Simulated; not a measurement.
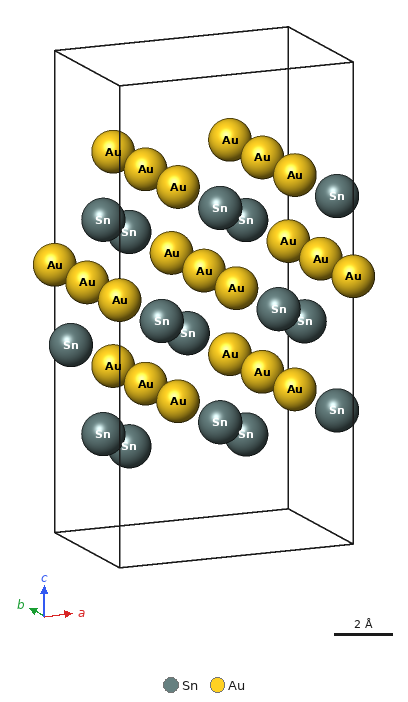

*The structure (spheres-only view of the 2 × 1 repeat of the cell, with the vacuum cut short, seen slightly off an axis). An atom can appear more than once, as a periodic image.*

**Run report: SnAu, single-point calculation (part 1 of 2)**

System: SnAu (slab, 12 atoms in the cell).
Method: DFT PBE, scalar-relativistic, plane waves, PAW, no spin polarisation.

The structure derives from an entry of the Crystallography Open Database. It belongs to a series of runs on one base structure; here: (1 0 0) slab cut from the bulk. Figures and captions count atoms from 1; the log counts them from 0 in places.

**The input**
```yaml
crystal:
  lattice:
    - [4.4142097482, 0.0, 0.0]
    - [0.0, 5.6698098434, 0.0]
    - [0.0, 0.0, 25.1941807456]
  atoms:
    - { symbol: Sn, position: [0.5, 0.75, 0.2976877905] }
    - { symbol: Sn, position: [0.0, 0.25, 0.3482658429] }
    - { symbol: Au, position: [0.5, 0.0, 0.3988438953] }
    - { symbol: Au, position: [0.5, 0.5, 0.3988438953] }
    - { symbol: Sn, position: [0.0, 0.75, 0.4494219476] }
    - { symbol: Sn, position: [0.5, 0.25, 0.5] }
    - { symbol: Au, position: [0.0, 0.0, 0.5505780524] }
    - { symbol: Au, position: [0.0, 0.5, 0.5505780524] }
    - { symbol: Sn, position: [0.5, 0.75, 0.6011561047] }
    - { symbol: Sn, position: [0.0, 0.25, 0.6517341571] }
    - { symbol: Au, position: [0.5, 0.0, 0.7023122095] }
    - { symbol: Au, position: [0.5, 0.5, 0.7023122095] }
basis:
  ecutwfc: 420
kpoints:
  mp_grid: { grid: [8, 6, 1] }
hamiltonian:
  xc: pbe
scf:
  occupations: { method: gaussian, width: 0.1 }
output:
  forces: true
  eigenvalues: true
  write_density: true
  write_potential: true
  elf: true
  volumetric_format: npy
efield:
  axis: 3
  dipole_correction: true
  ramp_width: 0.04
```

Hardware: 4 threads of Arm Neoverse V2, 24 GiB of memory available, shared host.

Launch command:
```bash
dft run input.yaml --threads 4 --pin off --max-ram 9216MiB --backend cpu --events-out ev --progress --plain --runs-dir out
```

**The program's output**
```
Engine: dft, aarch64-unknown-linux-gnu
Pseudopotentials: kind: paw
Pseudopotential: Sn, paw, valence charge 14, recommended cutoff 420 eV (normal), Sn.paw
Pseudopotential: Au, paw, valence charge 19, recommended cutoff 420 eV (normal), Au.paw
Functional definition: PBE
  parameter kappa = 0.804
  parameter beta = 0.06672455060314922
  exchange = pbe_x(kappa = kappa, mu = beta*pi^2/3)
  correlation = pbe_c(beta = beta)
Crystal: 12 atoms, lattice volume = 630.553 Å³
Basis set: ecut = 420 eV, 12301 PW (Γ), exchange–correlation on 60×80×360 points (8 copies of the dense FFT grid, shifted against one another)
Bands: 119, of which v1, the nominal top of the filled ones, is band 99 counted from 1 (98 counted from 0)
Symmetry: 4 space group operations
Space group: Pmm2 (ITA 25), of the structure as read, at distance tolerance 8.6e-5 Å
k-points: 20 of 48
Non-local potential: Sn, projectors of the file, l = 0: 2, l = 1: 2, l = 2: 2, l = 3: 2
Non-local potential: Au, projectors of the file, l = 0: 3, l = 1: 2, l = 2: 2, l = 3: 1
PAW form: soft (Blöchl's): semilocal exchange-correlation on the pseudo side does not see the compensation charge
PAW one-centre angular grid: Sn, 590 points (default); XC on 64 Gauss nodes
PAW one-centre angular grid: Au, 590 points (default); XC on 64 Gauss nodes
Initial density: superposition of atomic densities (neutral atoms: chi_scale 0, normalization atom), corrected by the library's trained network
Initial wavefunctions: pseudopotential atomic-orbital guess
Functional: x = pbe(κ = 0.804, μ = 0.2195149727645171), c = pbe(β = 0.06672455060314922)
SCF iter   1: F=—  HF=-115040.838343 eV  |F-HF|=—  |Δ(HF+E_count)|=         —  Δρ=1.33e-3  dr2=6.49e-2  ethr=1.77e-3  p=-0.096 e·Å  D=-2.76e-2 V/Å  ΔV_dip=0.70 eV  dr2_dipole=6.61e-3  V_vac-E_F(+/−)=4.80/4.10 eV  ⟨swp⟩=8.4  Hψ=10134  notcnv=0  defer=45
efield: sawtooth ramp at fractional position 0.9800 (placed from the atoms, in the widest stretch of the axis that holds none; the zero of the levels goes with the place), width 0.0400; the density the first Hamiltonian is built on has a dipole p = -0.096 e·Å; the dipole correction subtracts the counter field D = -2.76e-2 V/Å, which shifts the + side's vacuum level by +0.70 eV against the − side's; the planar-averaged density in the ramp window peaks in size at 1.7e-5 e/Å³
preconditioner: auto → LDOS  [metal: Δε(μ)=0.012 eV  Ē_g=14.433 eV  σ=0.100 eV  W_gap=0.07  n_scr=124 (ndim 8)  ℏωp=18.1 eV  f_vac=0.491  D(μ)=7.31/eV (n_scr^D=30)  β→1.0]
SCF iter   2: F=—  HF=-115040.835349 eV  |F-HF|=—  |Δ(HF+E_count)|=   2.99e-3  Δρ=6.49e-4  dr2=1.23e-2  ethr=3.28e-5  p=-0.082 e·Å  D=-2.37e-2 V/Å  ΔV_dip=0.60 eV  dr2_dipole=3.74e-4  V_vac-E_F(+/−)=4.69/4.09 eV  ⟨swp⟩=2.9  Hψ=4859  notcnv=0  defer=121
SCF iter   3: F=—  HF=-115040.835183 eV  |F-HF|=—  |Δ(HF+E_count)|=   1.67e-4  Δρ=5.69e-4  dr2=5.40e-3  ethr=6.21e-6  p=-0.084 e·Å  D=-2.41e-2 V/Å  ΔV_dip=0.61 eV  dr2_dipole=9.86e-5  V_vac-E_F(+/−)=4.68/4.08 eV  ⟨swp⟩=2.1  Hψ=3516  notcnv=0  defer=121
SCF iter   4: F=—  HF=-115040.834186 eV  |F-HF|=—  |Δ(HF+E_count)|=   9.97e-4  Δρ=1.12e-4  dr2=1.42e-4  ethr=2.73e-6  p=-0.081 e·Å  D=-2.32e-2 V/Å  ΔV_dip=0.58 eV  dr2_dipole=4.20e-7  V_vac-E_F(+/−)=4.66/4.07 eV  ⟨swp⟩=2.0  Hψ=3723  notcnv=0  defer=121
SCF iter   5: F=—  HF=-115040.834197 eV  |F-HF|=—  |Δ(HF+E_count)|=   1.11e-5  Δρ=3.33e-5  dr2=1.47e-5  ethr=7.19e-8  p=-0.082 e·Å  D=-2.34e-2 V/Å  ΔV_dip=0.59 eV  dr2_dipole=1.42e-7  V_vac-E_F(+/−)=4.66/4.07 eV  ⟨swp⟩=2.0  Hψ=3764  notcnv=0  defer=121
SCF iter   6: F=—  HF=-115040.833990 eV  |F-HF|=—  |Δ(HF+E_count)|=   2.07e-4  Δρ=1.11e-5  dr2=2.35e-6  ethr=7.43e-9  p=-0.081 e·Å  D=-2.34e-2 V/Å  ΔV_dip=0.59 eV  dr2_dipole=1.79e-8  V_vac-E_F(+/−)=4.66/4.07 eV  ⟨swp⟩=2.0  Hψ=3232  notcnv=0  defer=121
SCF iter   7: F=—  HF=-115040.833991 eV  |F-HF|=—  |Δ(HF+E_count)|=   7.79e-7  Δρ=3.79e-6  dr2=1.72e-7  ethr=1.19e-9  p=-0.082 e·Å  D=-2.34e-2 V/Å  ΔV_dip=0.59 eV  dr2_dipole=4.86e-11  V_vac-E_F(+/−)=4.66/4.07 eV  ⟨swp⟩=2.0  Hψ=3007  notcnv=0  defer=121
SCF iter   8: F=-115040.833991 eV  HF=-115040.833991 eV  |F-HF|=8.37e-9  |Δ(HF+E_count)|=   9.45e-8  Δρ=1.53e-6  dr2=2.79e-8  ethr=5.05e-11  p=-0.082 e·Å  D=-2.34e-2 V/Å  ΔV_dip=0.59 eV  dr2_dipole=7.69e-10  V_vac-E_F(+/−)=4.66/4.07 eV  ⟨swp⟩=22.4  Hψ=21445  notcnv=0
SCF 1 converged in 8 iterations: F = -115040.833991 eV  dr2 = 2.79e-8
  greatest PAW one-centre occupation: 1.000 electrons in one spin orbital (limit 2), on the Au atom at site 3 (counted from 0), in its partial waves of l = 0
```

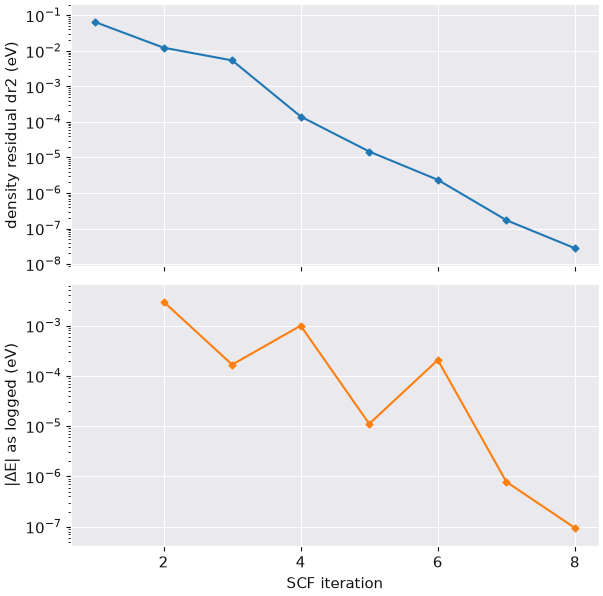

*Convergence of the self-consistent field: density residual dr2 and size of the energy change against the SCF iteration.*

The residual falls at every step.

```
WARN: The output density's exchange-correlation potential varies sharply where the density is thin. Do not read a vacuum level from v_tot or v_xc, or from such a field of the output density. On a cell that repeats whose density bears no net charge and no dipole along the vacuum's axis use v_es (v_loc + v_h of the components); under efield.dipole_correction with no amplitude use v_es + v_field, which holds any external_charges[].barrier, or the levels of the report's work_function block, which leave it out; under a non-zero efield.amplitude the vacuum is tilted and has no level; on a cell that repeats and bears such a dipole with no correction it is tilted too, and efield.dipole_correction with no amplitude gives each side of its ramp a level where efield: is served; in a cell that repeats whose density bears a net charge (total_charge, or a fill off its count) it is curved and has none; of a slab under crystal.periodic whose density bears no net charge use v_es, which has a level on each side, short of where the two are joined; of another it falls or rises all the way out and has none; of a slab beside external_charges read slab_vacuum_level instead, which it has where they leave it neutral. The grid or the basis barely resolves most such structure, and the values can differ between equally converged runs; as a rule a tighter scf.convergence.dr2_threshold does not remove it. Where the density itself ripples (under the LDA too) a higher basis.ecutwfc lessens it. The files hold the spikes' plane waves up to the density's cutoff. Files: v_tot_of_output_density and the like, and their columns of v_z.tsv (output.write_potential); v_xc_of_output_density and the like, and their columns of v_comp_z.tsv (output.write_potential_components). Measured: with its Gaussian average of σ = 0.25 Å subtracted twice, the exchange-correlation potential is over 0.1 eV at 1 of the grid points where the equally averaged density (valence and model cores) is under 1e-3 e/Å³, and 0.127 eV at the most among them, at an averaged density of 9.7e-9 e/Å³. The input density's (outcome.potential() and, of a run that writes arrays, v_tot and v_xc) is over 0.1 eV, so measured, at 1 points of its own thin density, 0.104 eV at the most. See output.write_potential in the manual, Limitations
SCF converged after 8 iterations
Free energy (F): -115040.833991 eV
Harris-Foulkes:  -115040.833991 eV  (|F-HF|=8.37e-9)
Internal energy: -115040.796730 eV  (E = F + TS)
E sigma→0 (E₀):  -115040.815361 eV
Entropy (-TS):   -0.037261 eV (-3.105 meV/atom)
Fermi energy:    3.654747 eV
Dipole field:    D = -0.023418 V/Å  (p = -0.081605 e·Å, saw-weighted, corrected)
Work function:   Φ+ = 4.6621 eV   Φ− = 4.0721 eV
Levels:          The Fermi level and band energies are counted from a zero that moves with the ramp; work functions are not
--- Per-component energies (eV) ---
  E_band       = -4287.069446
  E_kinetic    = 4737.164447
  E_local      = -197314.418817  (includes V_loc(G=0)·N_el)
  E_nonlocal   = 241.747916
  E_hartree    = 97280.895984
  E_xc         = -3659.235251
  E_vxc        = -2221.024830  (∫ρ·V_xc dr)
  E_paw        = -83052.567412  (= ΣΔE_a)
  E_vpaw       = -4294.515822  (= ΣTr[D̂ρ^β])
  E_aug_tail   = 0.008616  (compensation charges beyond the density's cutoff)
  E_efield     = 0.000956  (sawtooth field / dipole correction)
  E_vefield    = 2.150479  (∫n·V_field dr)
  E_ewald      = 66725.606831
  E_smearing   = -0.037261  (= −TS)
  E_closure    = 0.000000  (closes the sum)
  Σ components = -115040.833991   (vs F -115040.833991, Δ=0.00e0)
--- Forces (eV/Å), atoms counted from 1 ---
  atom   1  Sn     0.00000000    -0.00000000     0.59813412
  atom   2  Sn     0.00000000    -0.00000000    -0.37418998
  atom   3  Au     0.00000000    -0.03069347    -0.02681089
  atom   4  Au    -0.00000000     0.03069347    -0.02681089
  atom   5  Sn     0.00000000     0.00000000    -0.01861104
  atom   6  Sn     0.00000000     0.00000000    -0.11430420
  atom   7  Au    -0.00000000     0.01926687     0.03793948
  atom   8  Au     0.00000000    -0.01926687     0.03793948
  atom   9  Sn    -0.00000000     0.00000000     0.19672349
  atom  10  Sn     0.00000000     0.00000000     0.48387928
  atom  11  Au     0.00000000    -0.08769676    -0.39697049
  atom  12  Au    -0.00000000     0.08769676    -0.39697049
  max |Σ_I F_I| component: 5.21e-5 eV/Å
--- Band table (eV; the first three rows and the last of 20) ---
  k-point 0: bands = ["-102.3778", "-102.3725", "-102.3461", "-102.3409", "-101.4725", "-101.4672", "-53.8832", "-53.8539", "-53.8098", "-53.8017", "-53.7980", "-53.7892", "-53.7766", "-53.7661", "-53.7651", "-53.7537", "-53.7412", "-53.7117", "-53.0248", "-52.9036", "-52.8984", "-52.8914", "-52.8904", "-52.8787", "-18.0025", "-17.9971", "-17.9681", "-17.9624", "-17.9574", "-17.9550", "-17.9440", "-17.9346", "-17.9322", "-17.9189", "-17.8683", "-17.8661", "-17.8620", "-17.8503", "-17.8491", "-17.8456", "-17.8448", "-17.8442", "-17.8427", "-17.8229", "-17.8077", "-17.8074", "-17.8013", "-17.8010", "-17.7926", "-17.7867", "-17.7866", "-17.7795", "-17.7708", "-17.7635", "-6.4622", "-5.7040", "-4.5874", "-3.9576", "-3.4163", "-2.8605", "-2.6219", "-2.5521", "-2.1268", "-2.0890", "-2.0598", "-1.8422", "-1.7309", "-1.4921", "-1.3419", "-1.3404", "-1.3293", "-1.1246", "-0.9644", "-0.9309", "-0.8127", "-0.7815", "-0.7455", "-0.6363", "-0.4523", "-0.2185", "-0.1158", "-0.0409", "0.0202", "0.0582", "0.0634", "0.0925", "0.2413", "0.2638", "0.9073", "0.9469", "1.0064", "1.7112", "2.3749", "2.4849", "2.5415", "2.7024", "2.8696", "3.2007", "3.5302", "4.3379", "4.7812", "4.9111", "5.3056", "5.7413", "5.9542", "6.0732", "6.8409", "7.0421", "7.2432", "7.5791", "7.6271", "7.7436", "7.9590", "8.0996", "8.1456", "8.3600", "8.4704", "8.5332", "8.9291"]
```

Time and hardware: the PBE single point behind this (12 atoms in its input) took 48 s of wall time on 4 threads of Arm Neoverse V2. The machine was shared with other jobs. The program was a development build.
